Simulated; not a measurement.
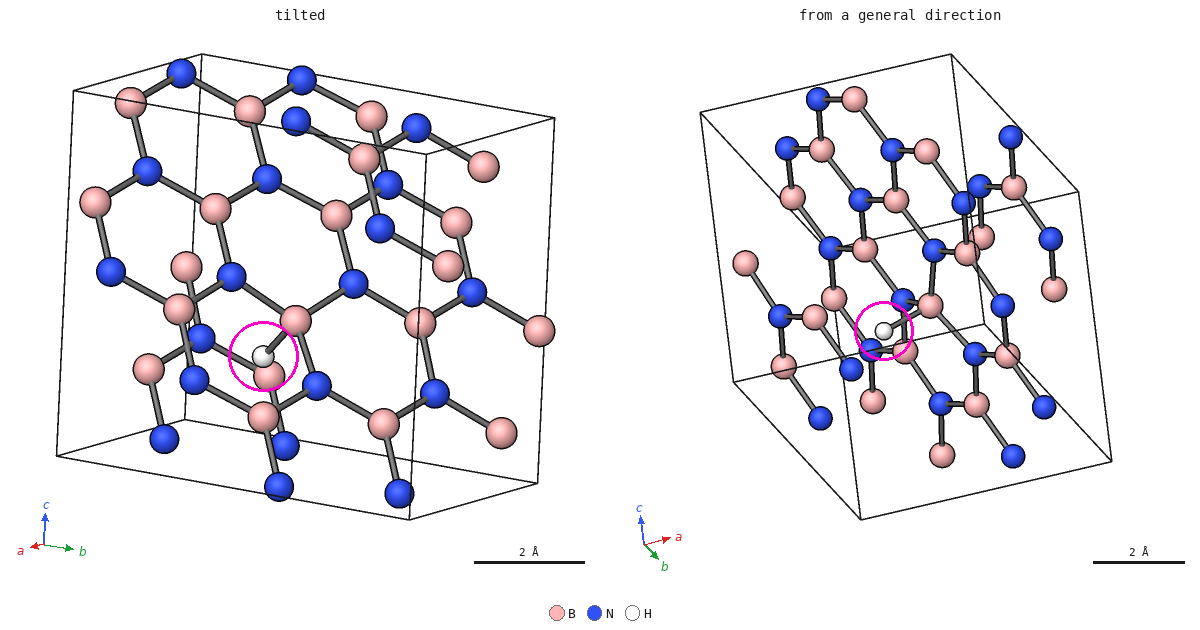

Ball-and-stick representation of a periodic structure, projected slightly off an axis and from a general direction. The parallelepiped is the supercell. The host is BN, in a cell of 32 sites, and the cell is neutral. A ring marks the defect's site.

What kind of defect was put in?

An interstitial hydrogen atom. It is bonded to one B at about 1.3 Å.

Results below were computed with DFT PBE+D3(BJ), scalar-relativistic, plane waves, PAW; the settings were plane-wave cutoff 420 eV, a 2×2×2 k-point grid, Gaussian smearing of 0.01 eV, collinear spins.

Does the calculation give a net moment?

Yes, a net moment of 1.0 μB per cell in this solution.

The atoms were relaxed in the host's cell with DFT PBE+D3(BJ), scalar-relativistic, plane waves, PAW.

The PBE+D3(BJ) relaxation behind this (33 atoms in its input) took 78 s (wall time) on 4 threads of Arm Neoverse V2, with a peak memory of 0.86 GiB. The machine was shared, and the program was a development build.
